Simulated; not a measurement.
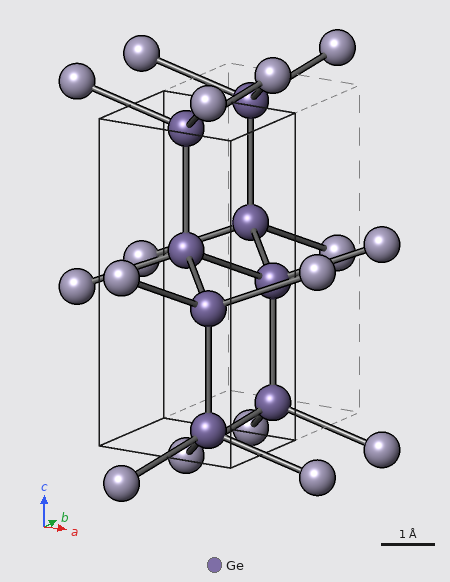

Structure drawing (ball-and-stick), viewed slightly off an axis. Shown are 1×2×1 repeats of the conventional unit cell, one of them outlined in solid lines. Periodic images bonded to atoms of the box are shown as well, in fainter colours. Cell: a = 3.791 Å, b = 3.791 Å, c = 6.283 Å, α = 90.00°, β = 90.00°, γ = 120.00°.

- The element is germanium.
- The structure has P6_3/mmc (No. 194) symmetry and a primitive hexagonal lattice.
- The structure is of the kind named hexagonal diamond (lonsdaleite type).
- The cell holds four atoms.
- The Ge atoms are each bonded to four Ge in a tetrahedral arrangement at about 2.3 Å.
- The bonds build a three-dimensional framework.

The initial geometry was a structure listed in the Materials Project. The cell was then strained or its atoms displaced on purpose. It was set up as input for a calculation with the program.

The PBEsol phonon run behind this was stopped at its time limit after 6.1 min of wall time on one thread of AMD EPYC 7R43 (Zen 3), with a peak memory of 2.4 GiB. The host was shared, so the time is rough. The program was a development build.
